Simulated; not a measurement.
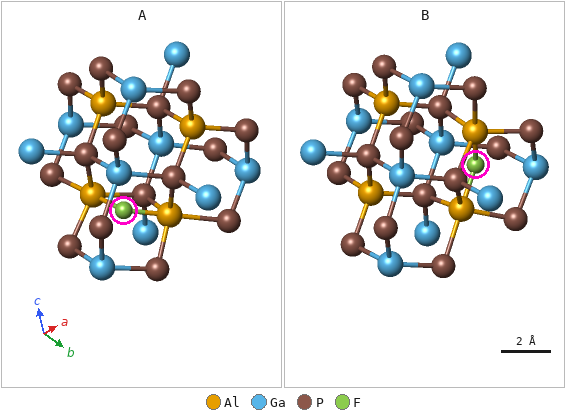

The two relaxed end points of a path for a defect cell of composition Al4Ga4P8F (cell charge −1) (17 atoms in the cell). The picture is a ball-and-stick view of the atoms within 5.4 Å of the middle of the path, seen from a free direction. The moving atom is ringed, with any periodic copies. Bonds to atoms that aren't drawn are left out.

All numbers below come from DFT PBE, scalar-relativistic, plane waves, PAW.

Input file:
```yaml
crystal:
  lattice:
    - [3.8960751457, 3.8960751457, 5.5019999399]
    - [3.8960751457, -3.8960751457, -5.5019999399]
    - [-3.8960751457, 3.8960751457, -5.5019999399]
  atoms:
    - { symbol: Al, position: [0.4978464229, 0.4990305268, 0.5000002592] }
    - { symbol: Al, position: [0.4669803189, -0.0452526901, -0.0134210426] }
    - { symbol: Al, position: [0.0021421736, 0.0033271361, 0.4999997408] }
    - { symbol: Al, position: [0.0330464029, 0.5208042466, -0.0134318777] }
    - { symbol: Ga, position: [-0.0159375556, 0.489959181, 0.4728496037] }
    - { symbol: Ga, position: [0.000697095, 0.0072080811, 0.0067354893] }
    - { symbol: Ga, position: [0.4992821805, 0.0072089897, 0.5053220851] }
    - { symbol: Ga, position: [0.5159221914, 0.489963121, 0.0047145916] }
    - { symbol: P, position: [0.7499899745, 0.8778005178, 0.6266200503] }
    - { symbol: P, position: [0.750004767, 0.3497803607, 0.0985822775] }
    - { symbol: P, position: [0.2499953373, 0.3750916881, 0.6239148249] }
    - { symbol: P, position: [0.2500046627, 0.8908839219, 0.1396903564] }
    - { symbol: P, position: [0.2607510383, 0.3755785692, 0.1304216746] }
    - { symbol: P, position: [0.2392340515, 0.8708421954, 0.6136400228] }
    - { symbol: P, position: [0.75601605, 0.8708449748, 0.13042205] }
    - { symbol: P, position: [0.7439712047, 0.3755779843, 0.6136371989] }
    - { symbol: F, position: [0.2499954015, 0.6490174142, 0.8978354204] }
total_charge: -1
basis:
  ecutwfc: 420
  xc_grid: 2
kpoints:
  mp_grid: { grid: [3, 3, 3], shift: [0.0, 0.0, 0.0] }
hamiltonian:
  xc: pbe
scf:
  occupations: { method: gaussian, width: 0.02 }
output:
  forces: true
neb:
  images: 5
  f_tol: 0.05
  max_iterations: 70
  order_check: false
  final_atoms:
    - { symbol: Al, position: [0.5021535771, 0.4999997408, 0.5009694732] }
    - { symbol: Al, position: [0.5330196811, 0.0134210426, 0.0452526901] }
    - { symbol: Al, position: [-0.0330464029, 0.0134318777, 0.4791957534] }
    - { symbol: Al, position: [-0.0021421736, 0.5000002592, -0.0033271361] }
    - { symbol: Ga, position: [0.0159375556, 0.5271503963, 0.510040819] }
    - { symbol: Ga, position: [-0.000697095, -0.0067354893, -0.0072080811] }
    - { symbol: Ga, position: [0.4840778086, -0.0047145916, 0.510036879] }
    - { symbol: Ga, position: [0.5007178195, 0.4946779149, -0.0072089897] }
    - { symbol: P, position: [0.7392489617, 0.8695783254, 0.6244214308] }
    - { symbol: P, position: [0.7607659485, 0.3863599772, 0.1291578046] }
    - { symbol: P, position: [0.2560287953, 0.3863628011, 0.6244220157] }
    - { symbol: P, position: [0.24398395, 0.86957795, 0.1291550252] }
    - { symbol: P, position: [0.2500100255, 0.3733799497, 0.1221994822] }
    - { symbol: P, position: [0.249995233, 0.9014177225, 0.6502196393] }
    - { symbol: P, position: [0.7499953373, 0.8603096436, 0.1091160781] }
    - { symbol: P, position: [0.7500046627, 0.3760851751, 0.6249083119] }
    - { symbol: F, position: [0.7500045985, 1.1021645796, 1.3509825858] }
```

Launched with:
```bash
dft run input.yaml --threads 4 --pin off --max-ram 10240MiB --backend cpu --events-out ev --progress --plain --runs-dir out
```

Question: Predict the minimum-energy path and its barrier.

Answer: The barrier is about 1.33 eV in both directions, with image 3 at the top; the ends have the same energy. The F atom travels furthest, 3.55 Å from end to end, roughly along [1 1 1], on a path that bends up to 0.86 Å away from the straight line. At the highest image its nearest neighbour (Al) is 1.87 Å away, against 1.95 Å at the start, and the surrounding atoms stand up to 0.28 Å off the mean of their end positions. The band is converged.

Energies of the converged images:

```csv
image,path (Å),E (eV)
0,0.00,0.000
1,0.74,0.502
2,1.47,1.281
3,2.21,1.329
4,2.94,1.277
5,3.67,0.496
6,4.40,0.000
```

The geometry at the top of the path:

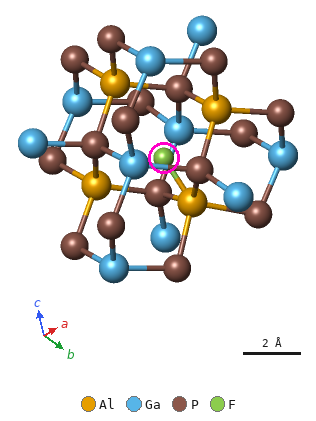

Limits of the set-up: the periodic images lie only 7.8 Å apart, so the values are limited by the cell's size; the cell is charged, on a uniform background, and energies carry no finite-size correction.

Cost: 21 min on 4 threads of Arm Neoverse V1, on a shared host, peak memory 2.2 GiB.
